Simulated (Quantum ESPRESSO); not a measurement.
System: Cd.

```yaml
crystal:
  lattice:
    - [2.21815, -4.43630, -2.21815]
    - [-2.21815, 0.00000, -2.21815]
    - [2.21815, 4.43630, -2.21815]
  atoms:
    - { symbol: Cd, position: [0.25055, 0.00000, 0.24670] }
    - { symbol: Cd, position: [0.75055, 0.50000, 0.24670] }
    - { symbol: Cd, position: [0.24629, 0.49684, 0.75330] }
    - { symbol: Cd, position: [0.74629, 0.99684, 0.75330] }
```

Space group P-1; a cell that goes back to a database of computed crystals (as listed there, or changed since), not necessarily the ambient phase; computed pressure about 2 GPa in this cell.

Level of theory: Quantum ESPRESSO, Kohn-Sham DFT of a periodic cell, PBE, SSSP 1.3 efficiency PBE.

**What will maps of the valence pseudo-density show?**

Cd–Cd (3.10 Å): the density is about 0.16 e/Å³ at the midpoint.
Cd–Cd (3.14 Å): ρ is about 0.15 e/Å³ halfway.
Cd–Cd (3.17 Å): ρ is about 0.15 e/Å³ halfway.

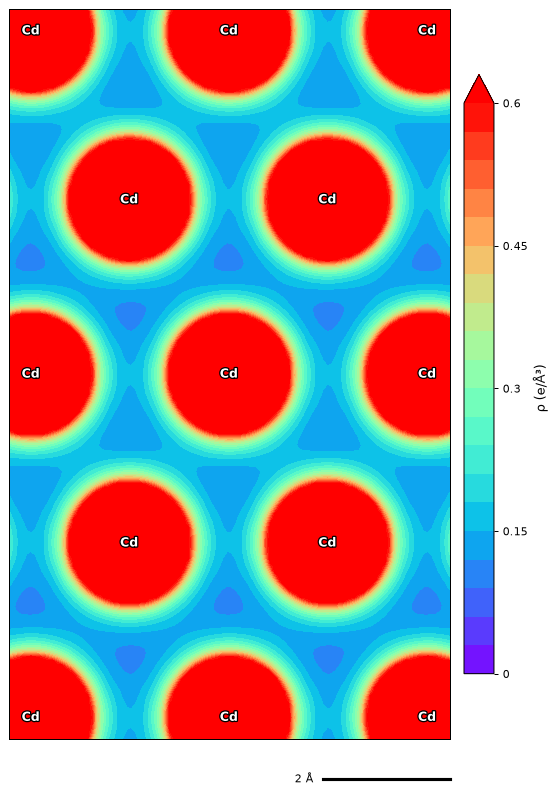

Computed valence pseudo-density on the (100) plane of the standardised cell. 

Timing: the PBE single point behind this (2 atoms in its input) took 3.3 min (wall time) on one thread of Intel Xeon 6975P-C (Granite Rapids). The host was shared with other jobs. Quantum ESPRESSO was version 7.5.
